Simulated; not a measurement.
**ZrO₂: single-point calculation**

System: ZrO₂ (P4₂/nmc, 12 atoms in the cell).
Method: DFT PBE, scalar-relativistic, plane waves, PAW, no spin polarisation.

The structure derives from a Materials Project entry. It belongs to a series of runs on one base structure; here: band edges sought over the zone. Figures and captions count atoms from 1; the log counts them from 0 in places.

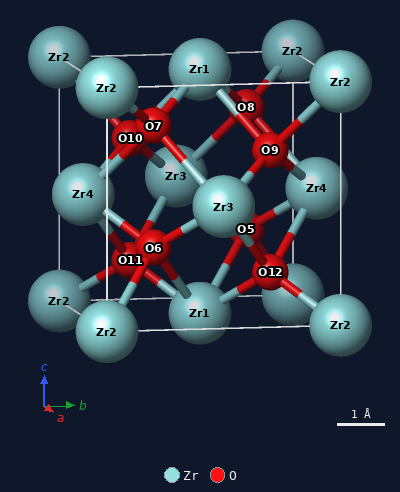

**Figure 1.** The structure (ball-and-stick view of the cell of the calculation, seen slightly off an axis; atoms are numbered from 1 in the order of the input).

**The input**
```yaml
crystal:
  lattice:
    - [3.6210004935, -3.6210004935, 0.0]
    - [3.6210004935, 3.6210004935, 0.0]
    - [0.0, 0.0, 5.2824378621]
  atoms:
    - { symbol: Zr, position: [0.5, 0.5, 0.0] }
    - { symbol: Zr, position: [0.0, 0.0, 0.0] }
    - { symbol: Zr, position: [0.0, 0.5, 0.5] }
    - { symbol: Zr, position: [0.5, 0.0, 0.5] }
    - { symbol: O, position: [0.25, 0.75, 0.3071893864] }
    - { symbol: O, position: [0.75, 0.25, 0.3071893864] }
    - { symbol: O, position: [0.75, 0.25, 0.8071893864] }
    - { symbol: O, position: [0.25, 0.75, 0.8071893864] }
    - { symbol: O, position: [0.75, 0.75, 0.6928106136] }
    - { symbol: O, position: [0.25, 0.25, 0.6928106136] }
    - { symbol: O, position: [0.25, 0.25, 0.1928106136] }
    - { symbol: O, position: [0.75, 0.75, 0.1928106136] }
basis:
  ecutwfc: 420
kpoints:
  mp_grid: { grid: [6, 6, 6] }
  band_path: { path: [VBM, CBM], npoints: 2 }
hamiltonian:
  xc: pbe
scf:
  occupations: { method: gaussian, width: 0.02 }
output:
  forces: true
  stress: true
  eigenvalues: true
checkpoint:
  read: start.run
  write: ck
  compress: false
  write_wavefunctions: false
  write_every: 100000
```

Run as:
```bash
dft run input.yaml --threads 2 --pin off --max-ram 5120MiB --backend cpu --events-out ev --progress --plain --runs-dir out
```

**Log**
```
Engine: dft, aarch64-unknown-linux-gnu
Pseudopotentials: kind: paw
Pseudopotential: Zr, paw, valence charge 12, recommended cutoff 420 eV (normal), Zr.paw
Pseudopotential: O, paw, valence charge 6, recommended cutoff 420 eV (normal), O.paw
Functional definition: PBE
  parameter kappa = 0.804
  parameter beta = 0.06672455060314922
  exchange = pbe_x(kappa = kappa, mu = beta*pi^2/3)
  correlation = pbe_c(beta = beta)
Crystal: 12 atoms, lattice volume = 138.523 Å³
Basis set: ecut = 420 eV, 2697 PW (Γ), exchange–correlation on 72×72×72 points (8 copies of the dense FFT grid, shifted against one another)
Bands: 60, of which v1, the nominal top of the filled ones, is band 48 counted from 1 (47 counted from 0)
Symmetry: 32 space group operations
Space group: P42/nmc (ITA 137), of the structure as read, at distance tolerance 5.2e-5 Å
k-points: 40 of 216
Non-local potential: Zr, projectors of the file, l = 0: 3, l = 1: 2, l = 2: 2, l = 3: 2
Non-local potential: O, projectors of the file, l = 0: 2, l = 1: 2, l = 2: 1
PAW form: soft (Blöchl's): semilocal exchange-correlation on the pseudo side does not see the compensation charge
PAW one-centre angular grid: Zr, 590 points (default); XC on 64 Gauss nodes
PAW one-centre angular grid: O, 110 points (default); XC on 64 Gauss nodes
Initial density: read from a saved state, or passed on in memory by an earlier SCF of this step, an earlier step, the calling program or the single point that the run made first
Initial wavefunctions: pseudopotential atomic-orbital guess
Functional: x = pbe(κ = 0.804, μ = 0.2195149727645171), c = pbe(β = 0.06672455060314922)
iter 1 solved again at ethr=4.70e-9 eV; its pass at ethr=3.10e-3 eV (dr2=4.51e-6 eV) is discarded
SCF iter   1: F=—  HF=-21295.693936 eV  |F-HF|=—  |Δ(HF+E_count)|=         —  Δρ=1.21e-6  dr2=7.23e-10  ethr=4.70e-9  ⟨swp⟩=4.6  Hψ=17139  notcnv=0
preconditioner: auto → Resta (q_TF=auto, 2.567 Å⁻¹)  ε∞=4.2  [insulator: Δε(μ)=4.038 eV  Ē_g=16.616 eV  σ=0.020 eV  W_gap=1.00  n_scr=32 (ndim 8)  ℏωp=29.6 eV  f_vac=0.020  D(μ)=0.00/eV (n_scr^D=0)  ε∞_Penn≈4.2]
SCF iter   2: F=-21295.693939 eV  HF=-21295.693939 eV  |F-HF|=5.78e-10  |Δ(HF+E_count)|=   3.17e-6  Δρ=6.65e-7  dr2=2.73e-10  ethr=1.00e-12  ⟨swp⟩=6.4  Hψ=7500  notcnv=0
SCF 1 converged in 2 iterations: F = -21295.693939 eV  dr2 = 2.73e-10
  greatest PAW one-centre occupation: 0.995 electrons in one spin orbital (limit 2), on the Zr atom at site 3 (counted from 0), in its partial waves of l = 0
NSCF: frozen V_eff on 40 k-points
NSCF: frozen V_eff on 40 k-points
NSCF: frozen V_eff on 40 k-points
NSCF: frozen V_eff on 40 k-points
NSCF: frozen V_eff on 3 k-points
NSCF: frozen V_eff on 17 k-points
NSCF: frozen V_eff on 8 k-points
NSCF: frozen V_eff on 16 k-points
NSCF: frozen V_eff on 16 k-points
NSCF: frozen V_eff on 3 k-points
NSCF: frozen V_eff on 11 k-points
NSCF: frozen V_eff on 3 k-points
NSCF: frozen V_eff on 3 k-points
SCF converged after 2 iterations
Free energy (F): -21295.693939 eV
Harris-Foulkes:  -21295.693939 eV  (|F-HF|=5.78e-10)
Internal energy: -21295.693939 eV  (E = F + TS)
E sigma→0 (E₀):  -21295.693939 eV
Fermi energy:    12.747532 eV
--- Per-component energies (eV) ---
  E_band       = -325.483473
  E_kinetic    = 2744.743685
  E_local      = -4783.962916  (includes V_loc(G=0)·N_el)
  E_nonlocal   = 686.019097
  E_hartree    = 1578.044410
  E_xc         = -1245.879844
  E_vxc        = -1528.590584  (∫ρ·V_xc dr)
  E_paw        = -13075.329328  (= ΣΔE_a)
  E_vpaw       = -599.801961  (= ΣTr[D̂ρ^β])
  E_aug_tail   = 0.020080  (compensation charges beyond the density's cutoff)
  E_ewald      = -7199.349124
  E_smearing   = -0.000000  (= −TS)
  E_closure    = -0.000000  (closes the sum)
  Σ components = -21295.693939   (vs F -21295.693939, Δ=0.00e0)
--- Forces (eV/Å), atoms counted from 1 ---
  atom   1  Zr    -0.00000000    -0.00000000    -0.00000000
  atom   2  Zr    -0.00000000    -0.00000000    -0.00000000
  atom   3  Zr    -0.00000000    -0.00000000    -0.00000000
  atom   4  Zr    -0.00000000    -0.00000000     0.00000000
  atom   5  O      0.00000000    -0.00000000     0.00048197
  atom   6  O      0.00000000    -0.00000000     0.00048197
  atom   7  O     -0.00000000     0.00000000     0.00048197
  atom   8  O     -0.00000000     0.00000000     0.00048197
  atom   9  O     -0.00000000     0.00000000    -0.00048197
  atom  10  O     -0.00000000     0.00000000    -0.00048197
  atom  11  O      0.00000000     0.00000000    -0.00048197
  atom  12  O      0.00000000     0.00000000    -0.00048197
  max |Σ_I F_I| component: 3.90e-18 eV/Å
--- Stress (GPa, compression-positive) ---
        0.007816       0.000000       0.000000
        0.000000       0.007816       0.000000
        0.000000       0.000000       0.017616
  P = ⅓ Tr σ = 0.0111 GPa (0.111 kbar)
--- Band table (eV; the first three rows and the last of 40) ---
  k-point 0: bands = ["-36.7424", "-36.6973", "-36.6891", "-36.6891", "-15.2933", "-15.2933", "-15.2355", "-14.8815", "-14.8815", "-14.7750", "-14.7750", "-14.7492", "-14.7492", "-14.6657", "-14.6196", "-14.6196", "-6.6844", "-5.5153", "-5.2882", "-5.2882", "-4.9885", "-4.7321", "-4.7321", "-4.6842", "5.7108", "5.7108", "6.0683", "6.2442", "6.4386", "6.4386", "8.0643", "8.0643", "8.1857", "8.1857", "8.4169", "8.4169", "9.3908", "9.3908", "9.6636", "9.6636", "9.8779", "9.9594", "9.9594", "10.1900", "10.1900", "10.5636", "10.6326", "10.6326", "14.7662", "15.2897", "15.7807", "15.7807", "15.8839", "16.1517", "16.2336", "16.2336", "16.8350", "16.8350", "17.2446", "17.2446"]
  k-point 1: bands = ["-36.7394", "-36.7003", "-36.6891", "-36.6891", "-15.2672", "-15.2672", "-15.2014", "-14.9108", "-14.9108", "-14.7756", "-14.7756", "-14.7406", "-14.7406", "-14.7087", "-14.6284", "-14.6284", "-6.5783", "-5.4640", "-5.2485", "-5.2485", "-5.1196", "-4.7671", "-4.7671", "-4.7393", "5.8425", "5.8425", "6.2604", "6.4927", "6.5123", "6.5123", "7.9042", "7.9042", "8.1087", "8.1087", "8.2870", "8.2870", "9.4692", "9.4692", "9.5209", "9.6487", "9.6487", "9.8181", "9.8181", "10.1656", "10.3631", "10.3631", "10.6508", "10.6508", "14.8305", "15.3966", "15.7916", "15.7916", "15.7955", "16.1244", "16.2810", "16.2810", "16.8491", "16.8491", "17.1993", "17.1993"]
  k-point 2: bands = ["-36.7312", "-36.7086", "-36.6891", "-36.6891", "-15.1951", "-15.1951", "-15.1056", "-14.9894", "-14.9894", "-14.8220", "-14.7767", "-14.7767", "-14.7173", "-14.7173", "-14.6521", "-14.6521", "-6.2864", "-5.4532", "-5.3199", "-5.1419", "-5.1419", "-4.8982", "-4.8642", "-4.8642", "6.2113", "6.2113", "6.7268", "6.7268", "6.8251", "7.1685", "7.4493", "7.4493", "7.5983", "7.5983", "8.5733", "8.5733", "8.6665", "9.2257", "9.2749", "9.2749", "9.4521", "9.4521", "9.9914", "9.9914", "10.5467", "10.5467", "10.6877", "10.6877", "15.0124", "15.5663", "15.6642", "15.8077", "15.8077", "16.0889", "16.3810", "16.3810", "16.8953", "16.8953", "17.0927", "17.0927"]
  k-point 39: bands = ["-36.7044", "-36.7044", "-36.7044", "-36.7044", "-15.2384", "-15.2384", "-15.2384", "-15.2384", "-14.7354", "-14.7354", "-14.7354", "-14.7354", "-14.6675", "-14.6675", "-14.6675", "-14.6675", "-5.7737", "-5.7737", "-5.7737", "-5.7737", "-4.7472", "-4.7472", "-4.7472", "-4.7472", "6.9984", "6.9984", "6.9984", "6.9984", "7.3524", "7.3524", "7.3524", "7.3524", "8.4001", "8.4001", "8.4001", "8.4001", "8.9837", "8.9837", "8.9837", "8.9837", "9.4366", "9.4366", "9.4366", "9.4366", "9.9335", "9.9335", "9.9335", "9.9335", "15.2392", "15.2392", "15.2392", "15.2392", "15.5864", "15.5864", "15.5864", "15.5864", "16.9967", "16.9967", "16.9967", "16.9967"]
```

**Results in brief**

| quantity | value |
| --- | --- |
| outcome | converged |
| space group (tolerance 0.01 Å) | P4₂/nmc (137) |
| electrons treated | 96 |
| free energy | −21295.6939 eV |
| Fermi energy | 12.748 eV |
| gap on the k-point mesh | 4.04 eV |
| gap on the band path | 4.03 eV |
| pressure | 0.01 GPa |
| largest force (length of the vector) | under 0.001 eV/Å |
| hardware | 2 threads of Arm Neoverse V2, 24 GiB of memory available, shared host |
| wall time | 37 s (CPU time 72 s) |
| peak memory | 0.55 GiB |
